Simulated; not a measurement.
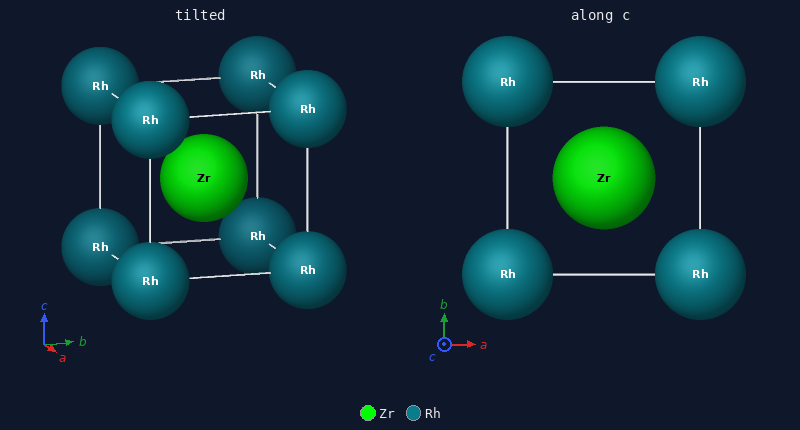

The figure gives a spheres-only picture of the atoms, viewed slightly off an axis and along the c axis. Atoms at the boundary of the conventional unit cell (the box) are drawn once for each face, edge or corner they touch.

### What is the chemical formula?

ZrRh. The cell holds 1 Zr, 1 Rh, counting shared atoms by their share.

### What lattice type does the structure have?

Primitive cubic.

### Identify the space group.

Pm-3m (No. 221), with Zr on 1b and Rh on 1a.

### What is the name of this structure type?

Caesium chloride (CsCl, B2) type.

Its origin is a structure listed in the Materials Project. Earlier steps of the study may have refined or changed the cell and positions. The program was used for an electronic-structure calculation on it.

At this level of theory the cell isn't at rest (stretched, at -5 GPa), so its distances can differ from those at equilibrium, the more so the softer the solid.

Cost: the run behind this (2 atoms in its input) needed 15 s of wall time on one thread (processor not recorded). Launch command: `dft run input.yaml --threads 1 --pin off --max-ram 2048MiB --backend cpu --events-out ev --progress --plain --runs-dir out`. The program was a development build.
